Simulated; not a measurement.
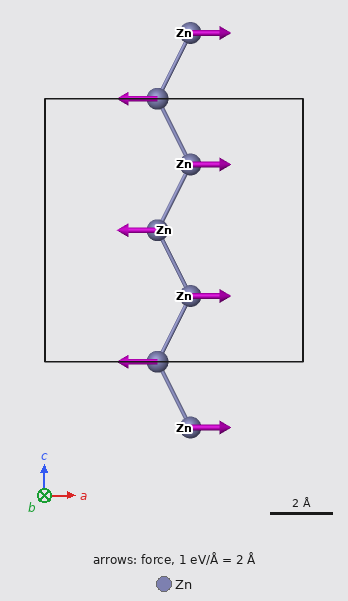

Starting geometry of a wire of composition Zn with the computed forces as purple arrows. A ball-and-stick model of the 2 repeat of the cell, with the vacuum cut short, seen along the b axis.

Case: zigzag chain of atoms.

The calculation used DFT PBE, scalar-relativistic, plane waves, PAW. Settings: plane-wave cutoff 420 eV; k-point mesh 1 × 1 × 15; occupations gaussian; smearing width 0.05 eV; collinear spin; cell relaxed at fixed a, b, alpha, beta, gamma; force threshold 0.01 eV/Å; at most 45 steps.

### Is this structure relaxed? If not, where do the atoms go?

It isn't relaxed: the largest force vector, on Zn atoms, is 0.66 eV/Å. Measured relative to the changing cell, the final displacements run against the starting forces (cosine between the two patterns −1.00). The largest moves relative to the structure's centre, 0.53 Å, are those of Zn atoms. Along the periodic axis the drawn cell goes c 8.532 → 10.189 Å (+19.4 %). Near-neighbour distances that change, for instance: Zn–Zn 2.385 → 2.547 Å. Bond angles that change, for instance: Zn–Zn–Zn 126.9° → 180.0°. The energy falls by 0.278 eV per cell of the calculation in 15 accepted moves (18 points after the start). Largest force component: 0.66 eV/Å at the start, 0.00055 eV/Å at the end. The line search rejected the trial step at point 12 of the run, counted from 0. At 2 points the geometry stayed and the basis and grid were re-selected for the new cell (energy shift of 19.1 meV per cell of the calculation at most each time). The program noted that the starting moments weren't kept. The run may lie on a higher electronic state than the lowest, so the end point isn't shown to be the ground-state structure. The run took 2.8 min on 2 threads of AMD EPYC 7R43 64-Core Processor (Zen 3), with other jobs on the host, peak memory 0.75 GiB.

Limits of the set-up: the k-point mesh may be coarse for a cell with partly filled bands.
